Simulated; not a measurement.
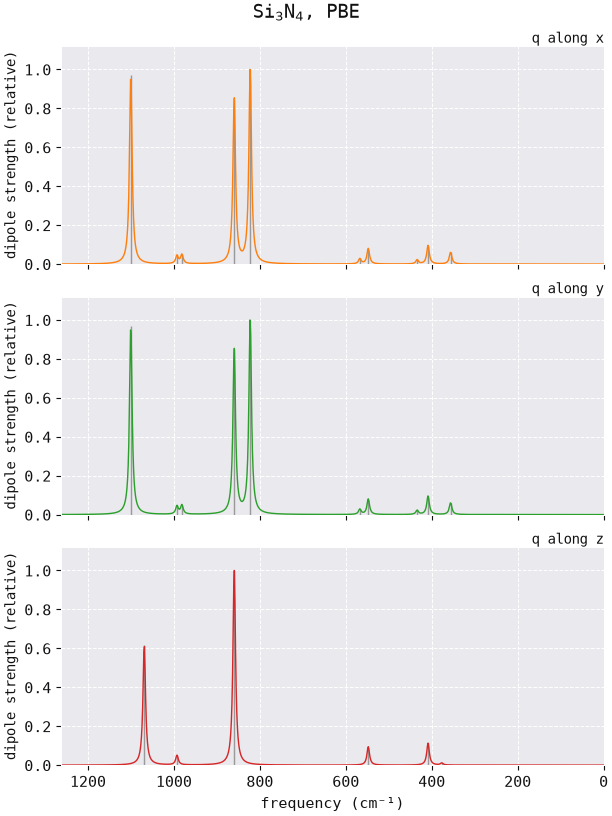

Plotted: polar optical modes, transverse and longitudinal, for each direction of approach to the zone centre for Si₃N₄, space group P6_3/m (No. 176). Lines are broadened by Lorentzians of 7.2 cm⁻¹ full width; each panel is scaled to its strongest line.

Structure:
```
CELL_PARAMETERS angstrom
7.66356 0.00000 0.00000
-3.83178 6.63684 0.00000
0.00000 0.00000 2.92652
ATOMIC_POSITIONS crystal
Si 0.76891 0.17501 0.32563
Si 0.59390 0.76891 0.82563
Si 0.82499 0.59390 0.32563
Si 0.23109 0.82499 0.82563
Si 0.40610 0.23109 0.32563
Si 0.17501 0.40610 0.82563
N 0.03083 0.33000 0.32563
N 0.70083 0.03083 0.82563
N 0.67000 0.70083 0.32563
N 0.96917 0.67000 0.82563
N 0.29917 0.96917 0.32563
N 0.33000 0.29917 0.82563
N 0.33333 0.66667 0.82563
N 0.66667 0.33333 0.32563
```

Calculation: optical phonons of an insulator on the approach to the zone centre along x, y and z with the field of polar modes, imaginary frequencies are negative; plane waves with PAW datasets. Level: PBE, no spin polarisation.

```json
{"setting": "wave cutoff", "value": "420 eV"}
{"setting": "k mesh", "value": "6×6×8"}
{"setting": "occupations", "value": "fixed"}
{"setting": "pressure", "value": "0 GPa"}
```

Where do the polar lines stronger than 2 % of the strongest lie for each direction?

Answer. Along x the polar lines lie at 356.1, 408.6, 547.7, 822.5, 859.6, 981.4, 992.8, 1100.3 cm⁻¹; along y the polar lines lie at 356.1, 408.6, 547.7, 822.5, 859.6, 981.4, 992.8, 1100.3 cm⁻¹; along z the polar lines lie at 408.6, 547.7, 859.6, 992.8, 1069.0 cm⁻¹.

Keep in mind: structure snapped to symmetry; symmetry narrowed by fft grid.

The computed values:

```
at  frequency (cm⁻¹)  degeneracy  dipole strength ((D/Å)²/amu)
 x             176.6           2                             0
 x             198.0           1                             0
 x             218.8           2                             0
 x             240.8           1                             0
 x             262.7           1                             0
 x             296.6           2                             0
 x             356.1           1                          8.37
 x             393.0           1                             0
 x             408.6           1                          13.1
 x             429.6           2                             0
 x             433.9           1                          2.93
 x             440.4           1                             0
 x             538.1           1                             0
 x             547.7           1                          10.9
 x             567.3           1                          3.65
 x             594.5           2                             0
 x             629.9           1                             0
 x             701.6           1                             0
 x             822.5           1                           137
 x             831.8           2                             0
 x             835.2           2                             0
 x             849.1           1                             0
 x             859.6           1                           117
 x             891.9           2                             0
 x             904.7           1                             0
 x             981.4           1                           6.4
 x             992.8           1                          5.73
 x            1005.8           2                             0
 x            1026.8           1                             0
 x            1100.3           1                           133
 y             176.6           2                             0
 y             198.0           1                             0
 y             218.8           2                             0
 y             240.8           1                             0
 y             262.7           1                             0
 y             296.6           2                             0
 y             356.1           1                          8.37
 y             393.0           1                             0
 y             408.6           1                          13.1
 y             429.6           2                             0
 y             433.9           1                          2.93
 y             440.4           1                             0
 y             538.1           1                             0
 y             547.7           1                          10.9
 y             567.3           1                          3.65
 y             594.5           2                             0
 y             629.9           1                             0
 y             701.6           1                             0
 y             822.5           1                           137
 y             831.8           2                             0
 y             835.2           2                             0
 y             849.1           1                             0
 y             859.6           1                           117
 y             891.9           2                             0
 y             904.7           1                             0
 y             981.4           1                           6.4
 y             992.8           1                          5.73
 y            1005.8           2                             0
 y            1026.8           1                             0
 y            1100.3           1                           133
```
(the first 60 of 86 rows)

Time and hardware: the PBE phonon run behind this took 2.1 min (wall time) on 4 threads of AMD EPYC 9R45 (Zen 5), with a peak memory of 4.1 GiB. Launch command: `dft run input.yaml --threads 4 --pin off --max-ram 12288MiB --backend cpu --events-out ev --progress --plain --runs-dir out`. The host was shared, so the time is rough. The program was a development build.
